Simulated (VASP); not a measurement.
## What a change does: geometry relaxation on BiClO

System: BiClO (P4/nmm, 6 atoms in the cell).
Method of run 1: Kohn-Sham DFT of a periodic cell, RPBE with D3(BJ), VASP PAW PBE potentials, recommended, no spin polarisation (VASP 6.6.1).

The structure derives from an entry of the Crystallography Open Database. 

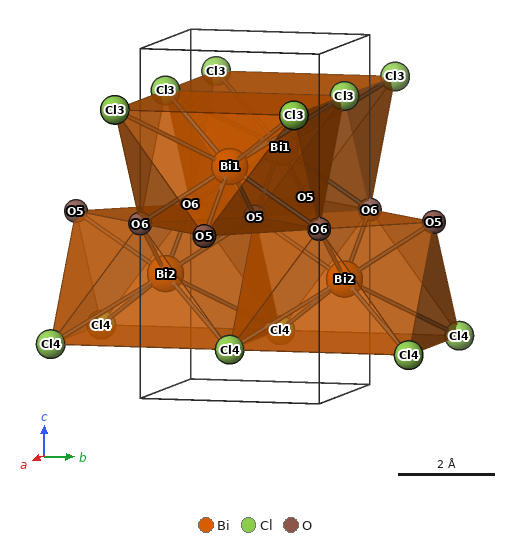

Figure 1. The starting structure (polyhedral view of the cell of the calculation, seen slightly off an axis; polyhedra are completed across the faces of the cell; atoms are numbered from 1 in the order of the input).

## INCAR, run 1
```
ALGO = Normal
EDIFF = 1E-7
EDIFFG = -0.005
ENCUT = 600
GGA = RP
IBRION = 2
ISIF = 3
ISMEAR = -1
IVDW = 12
LASPH = True
LCHARG = False
LREAL = False
LWAVE = False
NELM = 80
NSW = 60
PREC = Accurate
SIGMA = 0.05
```

## KPOINTS, run 1
```
k-points
0
Gamma
  7 7 4
```

## POSCAR, run 1
```
BiClO
1.0
    3.8855100000      0.0000000000      0.0000000000
    0.0000000000      3.8855100000      0.0000000000
    0.0000000000      0.0000000000      7.3489000000
Bi Cl O
2 2 2
Direct
    0.0000000000      0.5000000000      0.6709600000
    0.5000000000      0.0000000000      0.3290400000
    0.5000000000      0.0000000000      0.8528000000
    0.0000000000      0.5000000000      0.1472000000
    0.5000000000      0.5000000000      0.5000000000
    0.0000000000      0.0000000000      0.5000000000
```

Command:
```bash
cat potpaw_PBE.64/Bi_d/POTCAR potpaw_PBE.64/Cl/POTCAR potpaw_PBE.64/O/POTCAR > POTCAR
mpirun -np 1 vasp_std > vasp.out
```

Hardware: 1 thread of AMD EPYC (Zen 4), 64 GiB of memory available, shared host.

## OSZICAR and lines of OUTCAR (run 1)
```
N       E                     dE             d eps       ncg     rms          rms(c)
DAV:   1     0.724408447111E+03    0.72441E+03   -0.31109E+04  1980   0.217E+03
DAV:   2     0.861511728079E+02   -0.63826E+03   -0.62710E+03  2036   0.568E+02
DAV:   3    -0.249642300025E+02   -0.11112E+03   -0.10877E+03  2458   0.222E+02
DAV:   4    -0.308264894871E+02   -0.58623E+01   -0.58277E+01  2159   0.531E+01
DAV:   5    -0.310810145047E+02   -0.25453E+00   -0.25435E+00  2937   0.113E+01    0.128E+01
DAV:   6    -0.265783707275E+02    0.45026E+01   -0.21051E+01  3178   0.472E+01    0.565E+00
DAV:   7    -0.265692710719E+02    0.90997E-02   -0.36983E+00  2266   0.109E+01    0.341E+00
[...]
DAV:   1    -0.256579424916E+02    0.15001E-01   -0.16827E-01  2670   0.299E+00    0.277E-01
DAV:   2    -0.256565055058E+02    0.14370E-02   -0.54239E-03  2555   0.719E-01    0.125E-01
DAV:   3    -0.256560956994E+02    0.40981E-03   -0.13574E-03  2713   0.415E-01    0.435E-02
DAV:   4    -0.256560978112E+02   -0.21118E-05   -0.16373E-04  2619   0.970E-02    0.240E-02
DAV:   5    -0.256561019577E+02   -0.41465E-05   -0.22223E-05  2960   0.446E-02    0.636E-03
DAV:   6    -0.256561018890E+02    0.68675E-07   -0.44016E-06  2464   0.189E-02    0.328E-03
DAV:   7    -0.256561022496E+02   -0.36058E-06   -0.50816E-07  1981   0.552E-03    0.176E-03
DAV:   8    -0.256561026592E+02   -0.40959E-06   -0.82032E-08  1142   0.296E-03    0.372E-04
DAV:   9    -0.256561026483E+02    0.10929E-07   -0.31095E-08  1105   0.214E-03
  13 F= -.34204095E+02 E0= -.34204095E+02  d E =-.294981E-03
[... from OUTCAR:]
  energy without entropy =      -25.65610265  energy(sigma->0) =      -25.65610265
 E-fermi :   7.8468     XC(G=0): -10.8285     alpha+bet :-13.3719
  external pressure =        0.06 kB  Pullay stress =        0.00 kB
  free  energy   TOTEN  =       -34.2040951950 eV
  energy  without entropy=      -34.2040951950  energy(sigma->0) =      -34.20409520
```

For run 2 the input was changed thus:
```diff
+NELM = 100
-EDIFFG = -0.005
+IVDW = 13
-IVDW = 12
-NELM = 80
+EDIFFG = -0.01
-k-points
+Automatic mesh
```

What does this change do to the results?

The total energies belong to different models, so their difference says nothing on which is more stable or more accurate. The gap on the mesh goes from 2.85 to 2.75 eV. The volume per atom goes from 16.30 to 18.50 Å³. The SCF takes 118 iterations over all geometry steps against 134.

## OSZICAR and lines of OUTCAR (run 2)
```
N       E                     dE             d eps       ncg     rms          rms(c)
DAV:   1     0.724408447111E+03    0.72441E+03   -0.31109E+04  1980   0.217E+03
DAV:   2     0.861511728079E+02   -0.63826E+03   -0.62710E+03  2036   0.568E+02
DAV:   3    -0.249642300025E+02   -0.11112E+03   -0.10877E+03  2458   0.222E+02
DAV:   4    -0.308264894871E+02   -0.58623E+01   -0.58277E+01  2159   0.531E+01
DAV:   5    -0.310810145047E+02   -0.25453E+00   -0.25435E+00  2937   0.113E+01    0.128E+01
DAV:   6    -0.265783707275E+02    0.45026E+01   -0.21051E+01  3178   0.472E+01    0.565E+00
DAV:   7    -0.265692710719E+02    0.90997E-02   -0.36983E+00  2266   0.109E+01    0.341E+00
[...]
       N       E                     dE             d eps       ncg     rms          rms(c)
DAV:   1    -0.266093951306E+02    0.35043E-03   -0.20038E-01  2010   0.217E+00    0.122E-01
DAV:   2    -0.266100512828E+02   -0.65615E-03   -0.76436E-03  2491   0.617E-01    0.545E-02
DAV:   3    -0.266100358276E+02    0.15455E-04   -0.17111E-04  2565   0.953E-02    0.411E-02
DAV:   4    -0.266100213405E+02    0.14487E-04   -0.83990E-05  2557   0.718E-02    0.173E-02
DAV:   5    -0.266100206663E+02    0.67427E-06   -0.12173E-05  2468   0.239E-02    0.645E-03
DAV:   6    -0.266100209134E+02   -0.24719E-06   -0.20965E-06  2786   0.131E-02    0.385E-03
DAV:   7    -0.266100208778E+02    0.35676E-07   -0.19047E-06  2380   0.995E-03    0.128E-03
DAV:   8    -0.266100209107E+02   -0.32946E-07   -0.22234E-07  1666   0.266E-03
  12 F= -.30694062E+02 E0= -.30694062E+02  d E =-.264566E-03
[... from OUTCAR:]
  energy without entropy =      -26.61002091  energy(sigma->0) =      -26.61002091
 E-fermi :   6.0375     XC(G=0): -10.1194     alpha+bet :-11.7823
  external pressure =        0.17 kB  Pullay stress =        0.00 kB
  free  energy   TOTEN  =       -30.6940615840 eV
  energy  without entropy=      -30.6940615839  energy(sigma->0) =      -30.69406158
```

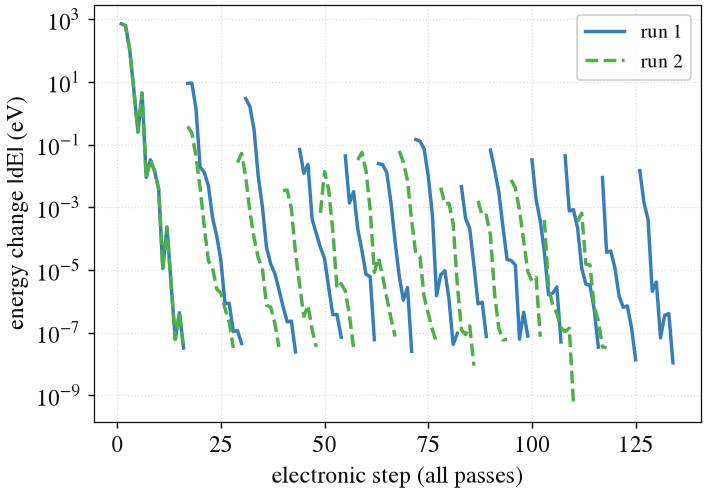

Figure 2. Convergence of the two runs: energy change |dE| against the electronic step. A break in a curve parts two SCF passes. Run 1 takes 134 steps in all, and run 2 takes 118.

## The two runs side by side

```csv
quantity,run 1,run 2
outcome,converged,converged
free energy per atom (eV),−5.7007,−5.1157
gap on the mesh (eV),2.85,2.75
pressure (GPa),0.01,0.02
volume per atom (Å³),16.30,18.50
largest force (eV/Å),0.003,0.004
SCF iterations,134,118
irreducible k-points,30,30
```

For both runs: Spin–orbit coupling is left out, which matters for Bi. For run 1: The volume changed by more than 5 % on the plane waves of the start, so the result carries a basis error; a second relaxation from the end is advised.

Wall time of the runs with 6 atoms in the input: RPBE+D4 cell relaxation, 11 min; RPBE+D3(BJ) cell relaxation, 12 min. They ran on one MPI rank of AMD EPYC 9R14 (Zen 4). The times give a sense of scale, and aren't a controlled comparison. The machines were shared, so the times are rough.
